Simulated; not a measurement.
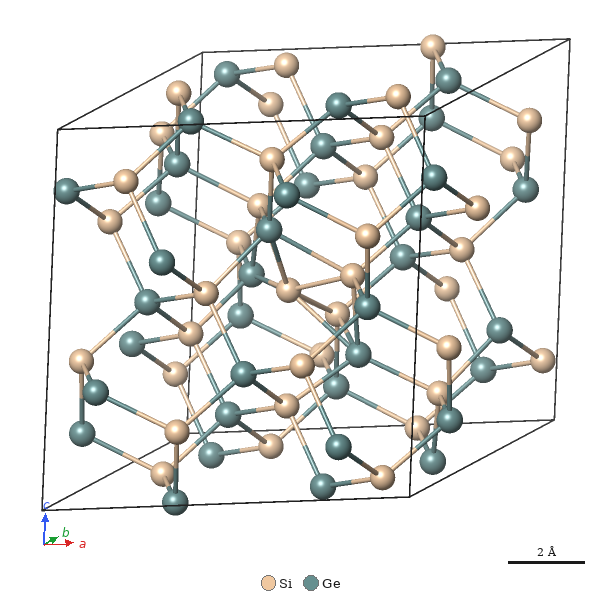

View slightly off an axis, drawn as a ball-and-stick model. The outline marks the supercell. The host is SiGe, in a cell of 48 sites, and the cell is neutral.

### Describe the defect.

An interstitial silicon atom. It is bonded to three Si and three Ge (about 2.4 Å to Si, 2.5 Å to Ge).

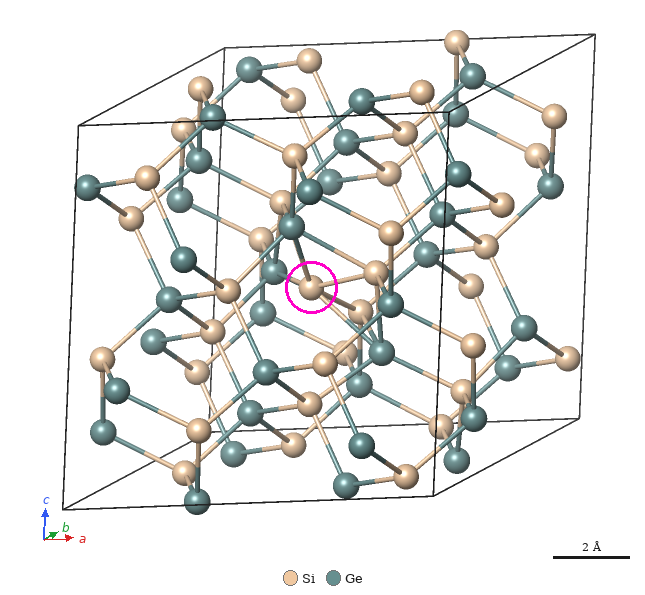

The same cell with a ring at the defect's site.

The atoms were relaxed in the host's cell with DFT PBE, scalar-relativistic, plane waves, PAW.

Run time: a run of the PBE relaxation behind this (49 atoms in its input) took 5.5 min (wall time) on 4 threads of Arm Neoverse V1, with a peak memory of 2.7 GiB. The machine was shared, so the time is rough. The program was a development build.
